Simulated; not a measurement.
```xyz
16
Lattice="3.0160 0.0000 0.0000 0.0000 4.2145 0.0000 0.0000 0.0000 25.5560" Properties=species:S:1:pos:R:3 pbc="T T T"
Co    1.5080    2.1072    7.7215
O     1.5080    0.0000    7.4304
Co    0.0000    0.0000    8.7172
O     0.0000    2.1072    9.0637
Co    1.5080    2.1072   10.7233
O     1.5080    0.0000   10.3977
Co    0.0000    0.0000   11.7984
O     0.0000    2.1072   12.1332
Co    1.5080    2.1072   13.7576
O     1.5080    0.0000   13.4228
Co    0.0000    0.0000   14.8327
O     0.0000    2.1072   15.1583
Co    1.5080    2.1072   16.8388
O     1.5080    0.0000   16.4923
Co    0.0000    0.0000   17.8345
O     0.0000    2.1072   18.1256
```

The program warned that this state isn't the lowest known; spin-polarised.

Computed with DFT PBE, scalar-relativistic, plane waves, PAW.

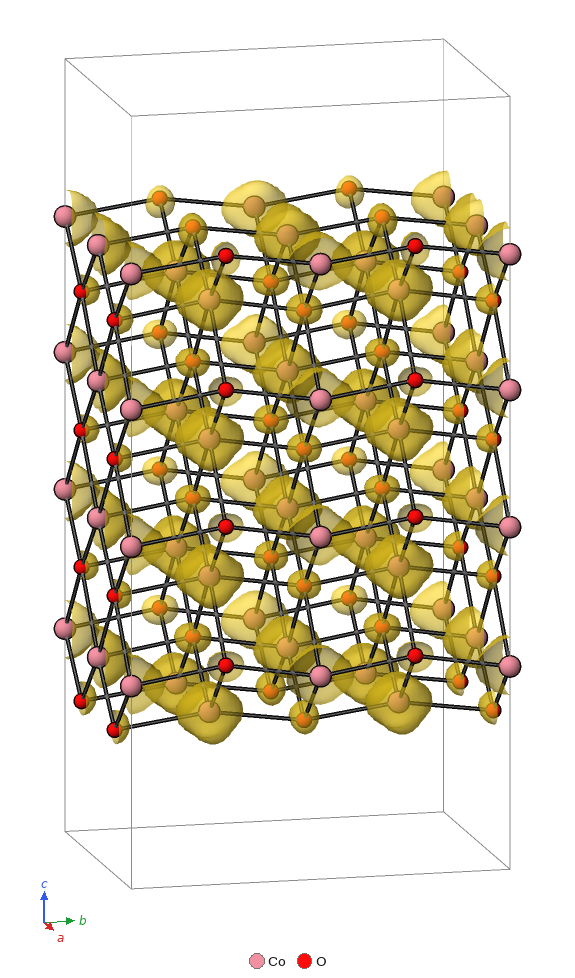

CoO (slab). Isosurfaces of the spin density (up minus down) at +0.4 (yellow) and −0.4 e/Å³ (cyan), seen slightly off an axis. Sticks mark near contacts.

In a PAW calculation such maps are meaningful between the atoms, not at the nuclei.

> Where is the spin, and how is it ordered?

The largest spin moments sit on Co: +2.5 μB (×6) and +2.3 μB (×2) in one cell of 16 atoms, with smaller moments on other sites: O (up to +0.38 μB): parallel moments (a ferromagnetic arrangement) in this solution. The cell of the calculation (16 atoms) carries 23.9 μB of net spin moment. Only one sign reaches the isovalue.

The PBE relaxation behind this (16 atoms in its input) took 17 min of wall time on 2 threads of AMD EPYC 9R45 (Zen 5), with a peak memory of 2.1 GiB. Launch command: `dft run input.yaml --threads 2 --pin off --max-ram 5120MiB --backend cpu --events-out ev --progress --plain --runs-dir out`. The host was shared, and the program was a development build.
